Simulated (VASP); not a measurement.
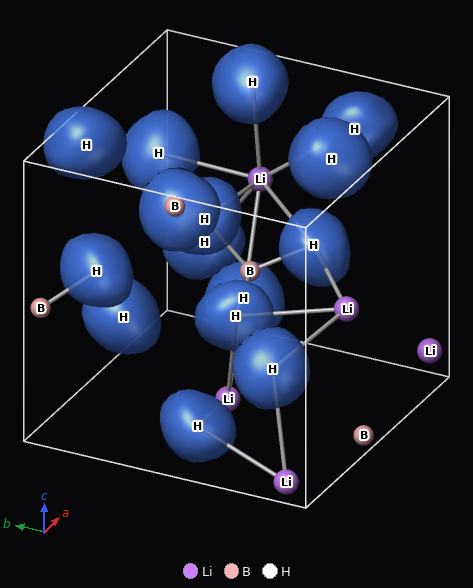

Figure. Li₄B₄H₁₅ (cell with a defect). Isosurface of the electron localisation function at 0.9 (blue), seen at an oblique angle. Core shells and regions of very low density are left out. Sticks mark near contacts.

The calculation used Kohn-Sham DFT of a periodic cell, PBEsol, VASP PAW PBE potentials, recommended (VASP 6.6.1).

Core electrons are frozen (PAW), and the valence fields are smoothed inside the atomic spheres.

Question: Where are the electrons localised?

Answer: The surface consists of 15 regions around hydrogen nuclei, counted in one cell of 23 atoms. Regions shared between cells count once. Profiles from the grid: B–H (1.22 Å): the ELF climbs to about 1 towards the hydrogen, as it does in any bond to H (an ordinary covalent bond to hydrogen). Li–H (1.90 Å): the ELF climbs to about 1 towards the hydrogen.

The PBEsol single point behind this (23 atoms in its input) took 2.2 min of wall time on one MPI rank of Intel Xeon Platinum 8259CL (Skylake/Cascade Lake). Launch command: `mpirun -np 1 vasp_std > vasp.out`. The host was shared with other jobs, which can slow a run.
